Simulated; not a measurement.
**What a change does: single-point calculation on Pb**

System: Pb (P6₃/mmc, 2 atoms in the cell).
Method of run A: DFT PBE+D3(BJ), scalar-relativistic, plane waves, PAW, no spin polarisation.

The structure derives from an entry of the Crystallography Open Database. Text and figures count atoms from 1; the logs count them from 0 in places.

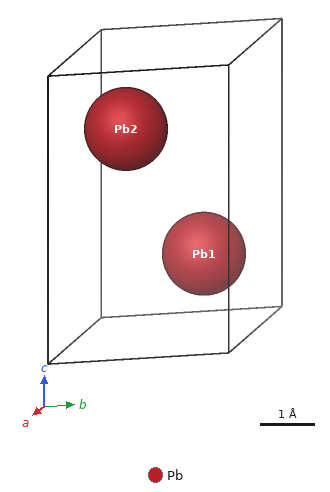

The structure as given in the input (spheres-only view of the cell of the calculation, seen slightly off an axis; atoms are numbered from 1 in the order of the input).

### The input, run A
```yaml
crystal:
  lattice:
    - [3.4800006906, 0.0, 0.0]
    - [-1.7400003453, 3.0137690032, 0.0]
    - [0.0, 0.0, 5.59]
  atoms:
    - { symbol: Pb, position: [0.3333333333, 0.6666666667, 0.25] }
    - { symbol: Pb, position: [0.6666666667, 0.3333333333, 0.75] }
basis:
  ecutwfc: 420
kpoints:
  mp_grid: { grid: [15, 15, 10] }
hamiltonian:
  xc: pbe
  dispersion: d3bj
scf:
  occupations: { method: gaussian, width: 0.15 }
output:
  forces: true
  stress: true
  eigenvalues: true
```

Command:
```bash
dft run input.yaml --threads 1 --pin off --max-ram 1228MiB --backend cpu --events-out ev --progress --plain --runs-dir out
```

Hardware: 1 thread of an Arm (aarch64) CPU, shared host.

### Output, shortened to warnings, some set-up lines, iterations and results (run A)
```
Basis set: ecut = 420 eV, 1117 PW (Γ), exchange–correlation on 48×48×80 points (8 copies of the dense FFT grid, shifted against one another)
Symmetry: 24 space group operations
k-points: 162 of 2250
Initial density: superposition of atomic densities (neutral atoms: chi_scale 0, normalization atom), corrected by the library's trained network
[...]
SCF iter   1: F=—  HF=-23813.593063 eV  |F-HF|=—  |Δ(HF+E_count)|=         —  Δρ=9.68e-4  dr2=6.61e-4  ethr=1.77e-3  ⟨swp⟩=5.7  Hψ=13320  notcnv=0
SCF iter   2: F=—  HF=-23813.591513 eV  |F-HF|=—  |Δ(HF+E_count)|=   1.55e-3  Δρ=7.32e-4  dr2=3.55e-4  ethr=2.36e-6  ⟨swp⟩=2.4  Hψ=6478  notcnv=0
SCF iter   3: F=—  HF=-23813.591480 eV  |F-HF|=—  |Δ(HF+E_count)|=   3.23e-5  Δρ=2.65e-4  dr2=5.61e-5  ethr=1.27e-6  ⟨swp⟩=2.9  Hψ=5371  notcnv=0
SCF iter   4: F=—  HF=-23813.591471 eV  |F-HF|=—  |Δ(HF+E_count)|=   9.78e-6  Δρ=2.15e-4  dr2=1.80e-5  ethr=2.00e-7  ⟨swp⟩=2.7  Hψ=4659  notcnv=0
SCF iter   5: F=—  HF=-23813.591464 eV  |F-HF|=—  |Δ(HF+E_count)|=   6.52e-6  Δρ=4.38e-5  dr2=8.97e-7  ethr=6.42e-8  ⟨swp⟩=2.0  Hψ=4826  notcnv=0
SCF iter   6: F=-23813.591464 eV  HF=-23813.591464 eV  |F-HF|=6.92e-9  |Δ(HF+E_count)|=   2.46e-7  Δρ=6.90e-6  dr2=3.27e-8  ethr=3.57e-10  ⟨swp⟩=5.0  Hψ=15349  notcnv=0
SCF 1 converged in 6 iterations: F = -23813.591464 eV  dr2 = 3.27e-8
SCF converged after 6 iterations
Free energy (F): -23813.591464 eV
Harris-Foulkes:  -23813.591464 eV  (|F-HF|=6.92e-9)
Internal energy: -23813.580017 eV  (E = F + TS)
E sigma→0 (E₀):  -23813.585741 eV
Entropy (-TS):   -0.011446 eV (-5.723 meV/atom)
Fermi energy:    11.444501 eV
--- Per-component energies (eV) ---
  E_band       = -60.161963
  E_kinetic    = 579.279502
  E_local      = -1985.330668  (includes V_loc(G=0)·N_el)
  E_nonlocal   = 699.192092
  E_hartree    = 791.211454
  E_xc         = -442.189229
  E_vxc        = -265.868749  (∫ρ·V_xc dr)
  E_paw        = -20811.347527  (= ΣΔE_a)
  E_vpaw       = -669.849415  (= ΣTr[D̂ρ^β])
  E_aug_tail   = 0.000096  (compensation charges beyond the density's cutoff)
  E_ewald      = -2643.547490
  E_disp       = -0.848247  (pairwise vdW)
  E_smearing   = -0.011446  (= −TS)
  E_closure    = 0.000000  (closes the sum)
  Σ components = -23813.591464   (vs F -23813.591464, Δ=0.00e0)
--- Forces (eV/Å), atoms counted from 1 ---
  atom   1  Pb     0.00000000    -0.00000000     0.00000000
  atom   2  Pb     0.00000000     0.00000000     0.00000000
  max |Σ_I F_I| component: 2.78e-17 eV/Å
--- Stress (GPa, compression-positive) ---
        0.952786      -0.000000       0.000000
       -0.000000       0.952786       0.000000
        0.000000       0.000000       3.272316
  P = ⅓ Tr σ = 1.7260 GPa (17.260 kbar)
```

For run B the input was changed thus:
```diff
-  mp_grid: { grid: [15, 15, 10] }
+  mp_grid: { grid: [18, 18, 10] }
```

Predict how the results change.

The free energy of run B is 0.8 meV per atom higher, which measures how much it depends on this numerical setting. The number of SCF iterations is the same. The irreducible k-points go from 162 to 222.

### Output, shortened to warnings, some set-up lines, iterations and results (run B)
```
Basis set: ecut = 420 eV, 1117 PW (Γ), exchange–correlation on 48×48×80 points (8 copies of the dense FFT grid, shifted against one another)
Symmetry: 24 space group operations
k-points: 222 of 3240
Initial density: superposition of atomic densities (neutral atoms: chi_scale 0, normalization atom), corrected by the library's trained network
[...]
SCF iter   1: F=—  HF=-23813.591380 eV  |F-HF|=—  |Δ(HF+E_count)|=         —  Δρ=9.70e-4  dr2=6.52e-4  ethr=1.77e-3  ⟨swp⟩=5.6  Hψ=18215  notcnv=0
SCF iter   2: F=—  HF=-23813.589858 eV  |F-HF|=—  |Δ(HF+E_count)|=   1.52e-3  Δρ=7.16e-4  dr2=3.50e-4  ethr=2.33e-6  ⟨swp⟩=2.4  Hψ=8869  notcnv=0
SCF iter   3: F=—  HF=-23813.589826 eV  |F-HF|=—  |Δ(HF+E_count)|=   3.18e-5  Δρ=2.70e-4  dr2=5.44e-5  ethr=1.25e-6  ⟨swp⟩=3.0  Hψ=7337  notcnv=0
SCF iter   4: F=—  HF=-23813.589818 eV  |F-HF|=—  |Δ(HF+E_count)|=   7.83e-6  Δρ=2.13e-4  dr2=1.75e-5  ethr=1.94e-7  ⟨swp⟩=2.7  Hψ=6464  notcnv=0
SCF iter   5: F=—  HF=-23813.589812 eV  |F-HF|=—  |Δ(HF+E_count)|=   6.75e-6  Δρ=4.44e-5  dr2=8.79e-7  ethr=6.26e-8  ⟨swp⟩=2.0  Hψ=6617  notcnv=0
SCF iter   6: F=-23813.589811 eV  HF=-23813.589811 eV  |F-HF|=8.58e-9  |Δ(HF+E_count)|=   2.59e-7  Δρ=6.84e-6  dr2=2.99e-8  ethr=3.57e-10  ⟨swp⟩=5.0  Hψ=20920  notcnv=0
SCF 1 converged in 6 iterations: F = -23813.589811 eV  dr2 = 2.99e-8
SCF converged after 6 iterations
Free energy (F): -23813.589811 eV
Harris-Foulkes:  -23813.589811 eV  (|F-HF|=8.58e-9)
Internal energy: -23813.579545 eV  (E = F + TS)
E sigma→0 (E₀):  -23813.584678 eV
Entropy (-TS):   -0.010266 eV (-5.133 meV/atom)
Fermi energy:    11.417949 eV
--- Per-component energies (eV) ---
  E_band       = -60.205033
  E_kinetic    = 579.260747
  E_local      = -1985.286577  (includes V_loc(G=0)·N_el)
  E_nonlocal   = 699.206618
  E_hartree    = 791.191973
  E_xc         = -442.159937
  E_vxc        = -265.834442  (∫ρ·V_xc dr)
  E_paw        = -20811.396728  (= ΣΔE_a)
  E_vpaw       = -669.927627  (= ΣTr[D̂ρ^β])
  E_aug_tail   = 0.000096  (compensation charges beyond the density's cutoff)
  E_ewald      = -2643.547490
  E_disp       = -0.848247  (pairwise vdW)
  E_smearing   = -0.010266  (= −TS)
  E_closure    = 0.000000  (closes the sum)
  Σ components = -23813.589811   (vs F -23813.589811, Δ=0.00e0)
--- Forces (eV/Å), atoms counted from 1 ---
  atom   1  Pb    -0.00000000    -0.00000000     0.00000000
  atom   2  Pb     0.00000000     0.00000000     0.00000000
  max |Σ_I F_I| component: 9.25e-18 eV/Å
--- Stress (GPa, compression-positive) ---
        0.989102       0.000000       0.000000
        0.000000       0.989102       0.000000
        0.000000       0.000000       3.005663
  P = ⅓ Tr σ = 1.6613 GPa (16.613 kbar)
```

### The two runs side by side

```csv
quantity,run A,run B
outcome,converged,converged
free energy per atom (eV),−11906.7957,−11906.7949
"energy per atom, smearing taken to zero (eV)",−11906.7929,−11906.7923
gap on the mesh (eV),0.00,0.00
pressure (GPa),1.73,1.66
largest force (eV/Å),0.000,0.000
SCF iterations,6,6
irreducible k-points,162,222
plane waves at Γ,1117,1117
wall time (shared host),9.8 s,13 s
```

For both runs: Spin–orbit coupling is left out, which matters for Pb.
